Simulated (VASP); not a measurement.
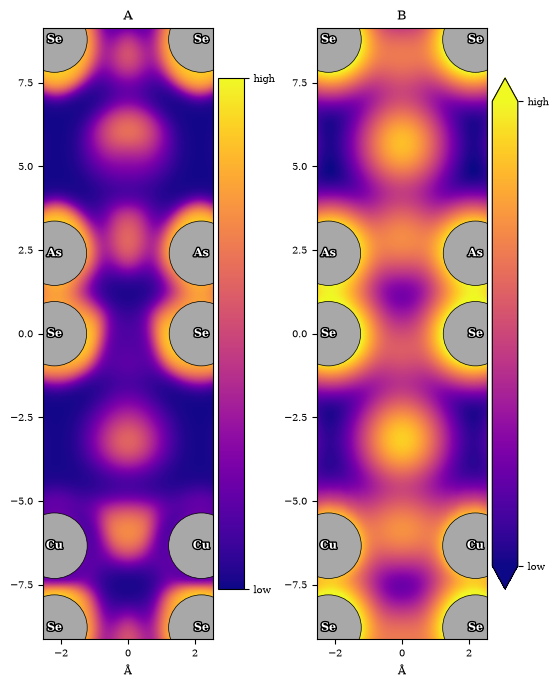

CuAsSe$_{2}$: 2 fields on the (100) plane of the conventional cell, with unlabelled colour scales. Grey discs cover the atomic cores.

Space group R3m; a structure from a database of computed crystals, not necessarily the ambient phase.

Computed with Kohn-Sham DFT of a periodic cell, PBE, VASP PAW PBE potentials, recommended (VASP 6.6.1).

The panels show electron localisation function and valence pseudo-density in some order. Assign them.

Panel A: electron localisation function. Panel B: valence pseudo-density. From the grid: As–Se (2.40 Å): ρ at the midpoint is about 0.6 e/Å³; the ELF peaks at about 0.85 between the atoms (localised, covalent bonding). Cu–Se (2.45 Å): ρ at the midpoint is about 0.44 e/Å³; the ELF is about 0.50 at the midpoint.

Run time: the PBE single point behind this (4 atoms in its input) took 6.5 min on one MPI rank of Intel Xeon Platinum 8488C (Sapphire Rapids). Launch command: `mpirun -np 1 vasp_std > vasp.out`. The host was shared with other jobs.
